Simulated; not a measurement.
BaH₂

```
CELL_PARAMETERS angstrom
4.46840 0.00000 0.00000
-2.23420 3.86975 0.00000
0.00000 0.00000 6.18722
ATOMIC_POSITIONS crystal
Ba 0.33333 0.66667 0.25000
Ba 0.66667 0.33333 0.75000
H 0.00000 0.00000 0.00000
H 0.00000 0.00000 0.50000
H 0.66667 0.33333 0.25000
H 0.33333 0.66667 0.75000
```

Space group P6₃/mmc; a cell that goes back to a database of computed crystals (as listed there, or changed since), not necessarily the ambient phase.

Computed with an electronic-structure code, Kohn-Sham DFT of a periodic cell, revPBE, built-in PAW.

Q: What will maps of the valence pseudo-density and electron localisation function show?

A: Ba–H (2.58 Å): the density is about 0.28 e/Å³ at the midpoint; the ELF climbs to about 1 towards the hydrogen; a hydride-like H with a filled shell, bound largely ionically.

Q: Does the calculation make it a metal, or give it a gap?

A: It is gapped, with a Kohn–Sham gap of 2.0 eV at the computed k-points (the band edges may lie off the mesh, which would make the gap smaller).

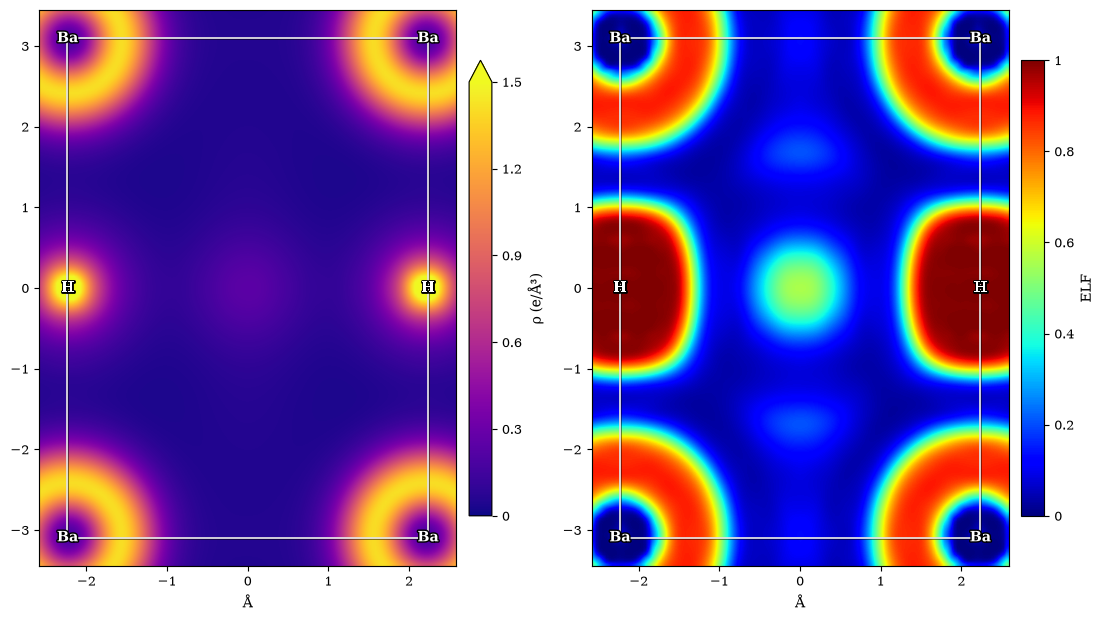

Computed valence pseudo-density and electron localisation function on the (100) plane of the conventional cell, in this order. 

The density is the valence pseudo-density of a PAW calculation; it isn't the true density close to the nuclei.

Run time: the revPBE cell relaxation behind this (6 atoms in its input) took 4.5 s (wall time) on 2 threads of Intel Xeon 6975P-C (Granite Rapids), with a peak memory of 0.42 GiB. Command: `dft run input.yaml --threads 2 --pin off --max-ram 5632MiB --backend cpu --events-out ev --progress --plain --runs-dir out`. The host was shared with other jobs. The program was a development build.
